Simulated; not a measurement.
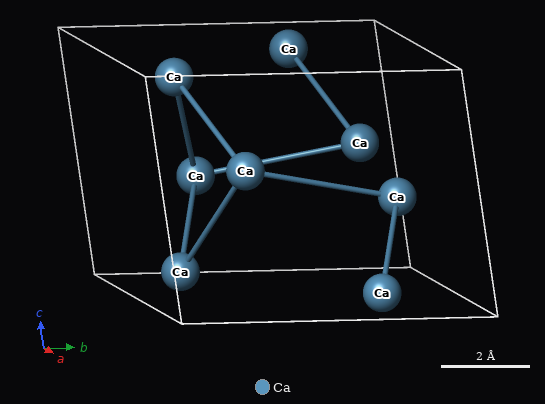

The figure gives a ball-and-stick picture of the atoms, viewed slightly off an axis. The lines enclose the conventional unit cell; boundary atoms appear with their images.

Question: What is the number of atoms per cell?

Answer: 8 (calcium), counting shared atoms by their share.

Question: Which Bravais lattice does it have?

Answer: Base-centred monoclinic.

Question: Determine the space group.

Answer: C2 (No. 5), with Ca on 4c and Ca on 4c.

Its origin is a structure listed in the Materials Project. The cell was then strained or its atoms displaced on purpose. It was run through an electronic-structure code as a DFT input.

The PBE single point behind this (4 atoms in its input) needed 29 s (wall time) on one thread (processor not recorded). The program was a development build.
